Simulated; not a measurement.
```yaml
crystal:
  lattice:
    - [3.97251, 0.00000, -5.83077]
    - [-3.97251, 0.00000, -5.83077]
    - [0.00000, 8.67133, -2.91539]
  atoms:
    - { symbol: Ba, position: [0.33418, 0.32461, 0.66666] }
    - { symbol: Ba, position: [0.16908, 0.16191, 0.32961] }
    - { symbol: Ba, position: [0.99902, 0.99711, 0.00314] }
    - { symbol: Ba, position: [0.82461, 0.83418, 0.66666] }
    - { symbol: Ba, position: [0.66191, 0.66908, 0.32961] }
    - { symbol: Ba, position: [0.49711, 0.49902, 0.00314] }
    - { symbol: Gd, position: [0.83247, 0.33247, 0.66428] }
    - { symbol: Ti, position: [0.65595, 0.15595, 0.33677] }
    - { symbol: Ti, position: [0.49556, 0.99556, 0.99740] }
    - { symbol: Ti, position: [0.31497, 0.81497, 0.66724] }
    - { symbol: Ti, position: [0.16515, 0.66515, 0.32458] }
    - { symbol: Ti, position: [0.99239, 0.49239, 0.00633] }
    - { symbol: O, position: [0.65443, 0.15443, 0.84876] }
    - { symbol: O, position: [0.50866, 0.00866, 0.48963] }
    - { symbol: O, position: [0.33781, 0.83781, 0.17190] }
    - { symbol: O, position: [0.17144, 0.67144, 0.83159] }
    - { symbol: O, position: [0.01966, 0.51966, 0.48548] }
    - { symbol: O, position: [0.84400, 0.34400, 0.16006] }
    - { symbol: O, position: [0.74625, 0.24625, 0.48219] }
    - { symbol: O, position: [0.58833, 0.08833, 0.16938] }
    - { symbol: O, position: [0.41951, 0.91951, 0.84916] }
    - { symbol: O, position: [0.25223, 0.75223, 0.50352] }
    - { symbol: O, position: [0.09277, 0.59277, 0.16634] }
    - { symbol: O, position: [0.93055, 0.43055, 0.84429] }
    - { symbol: O, position: [0.57761, 0.62038, 0.66727] }
    - { symbol: O, position: [0.42289, 0.42402, 0.32495] }
    - { symbol: O, position: [0.25246, 0.25493, 0.00892] }
    - { symbol: O, position: [0.12038, 0.07761, 0.66727] }
    - { symbol: O, position: [0.92402, 0.92289, 0.32495] }
    - { symbol: O, position: [0.75493, 0.75246, 0.00892] }
```

Spin-polarised.

Computed with DFT PBE, scalar-relativistic, plane waves, PAW.

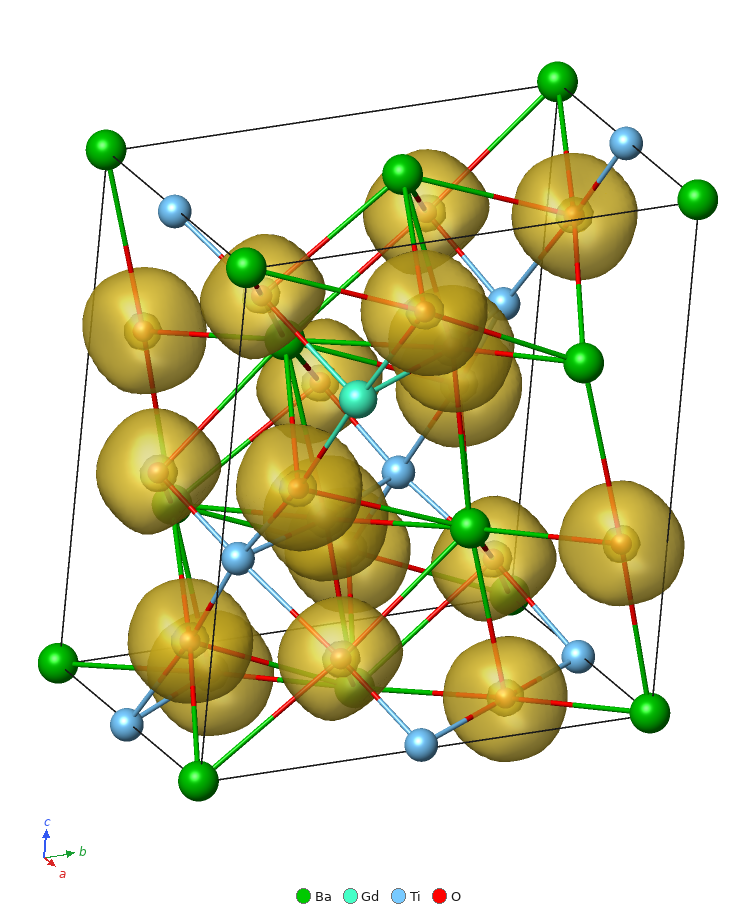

Ba₆GdTi₅O₁₈ (cell with a defect). Isosurface of the electron localisation function at 0.6 (yellow), seen slightly off an axis. Core shells and regions of very low density are left out. Sticks mark near contacts.

In a PAW calculation such maps are meaningful between the atoms, not at the nuclei.

### Where are the electrons localised?

The ELF exceeds this value in 18 regions wrapped around O (the valence shell of each), counted in one cell of 30 atoms. Regions shared between cells count once. Profiles from the grid: Ti–O (1.84 Å): the ELF peaks at about 0.80 in the valence shell of O, 0.6 Å from its nucleus, and is about 0.25 at the midpoint; no shared electron pair shows on this line. Gd–O (2.17 Å): the ELF peaks at about 0.80 in the valence shell of O, 0.6 Å from its nucleus, and drops to about 0.20 between the two atoms; no shared electron pair shows on this line.

### How are the moments arranged in this solution?

A single local moment; site moments Gd: +6.7 μB in one cell of 30 atoms, with smaller moments on O (up to −0.10 μB).

The PBE relaxation behind this (30 atoms in its input) took 2.1 min of wall time on 8 threads of Arm Neoverse V1, with a peak memory of 2 GiB. The command was `dft run input.yaml --threads 8 --pin off --max-ram 16384MiB --backend cpu --events-out ev --progress --plain --runs-dir out`. The host was shared, so the time is rough. The program was a development build.
